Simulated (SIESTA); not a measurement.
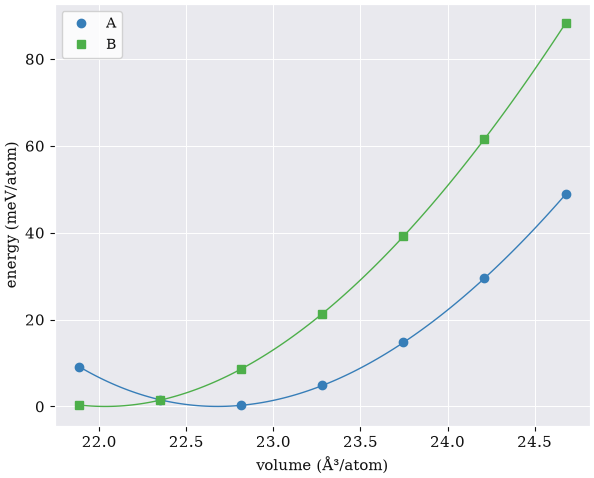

The figure compares two calculations of the energy against volume, each curve from its own zero. The first is for Zr, space group P6_3/mmc (No. 194).

The cell holds 2 atoms.

Calculation (SIESTA 5.4.2): DFT in numerical atomic orbitals with pseudopotentials, no spin polarisation; energies at scaled volumes of the given cell, shape and fractions fixed, counted from the fit's minimum, third-order Birch-Murnaghan fit. Level: PBEsol.

```json
{"setting": "k mesh", "value": "9×9×5"}
{"setting": "occupations", "value": "Fermi–Dirac"}
{"setting": "smearing width", "value": "0.05 eV"}
{"setting": "potentials", "value": "PseudoDojo 0.4 standard, converted to PSML, two zetas on semicore shells"}
{"setting": "program settings", "value": "basis DZP, mesh cutoff 800 Ry"}
```

In the second, the level changes from PBEsol to LDA.

**Which of A and B is the second calculation, and what did the change do?**

B. The equilibrium volume falls from 22.68 to 22.03 Å³/atom (−2.9 %) and the bulk modulus rises from 100 to 105 GPa (+5.0 %).

For both, limits of the calculation: mulliken charges mean little with such far-reaching orbitals; the atomic fractions, and in a volume scan the shape, are frozen while scaling, which makes layered, chain and framework solids too stiff.

V0 and the bulk modulus come from third-order Birch–Murnaghan fits.

Wall times with 2 atoms in the input: PBEsol single point (7 runs), 58 to 73 s each; LDA single point (7 runs), 2.6 to 3.5 min each; PBEsol equation of state, 7.6 min; LDA equation of state, 20 min. They ran on one thread of Arm Neoverse V1 or Intel Xeon at 2.5 GHz (Skylake/Cascade Lake). This isn't a like-for-like benchmark. The hosts were shared, so the times are rough.
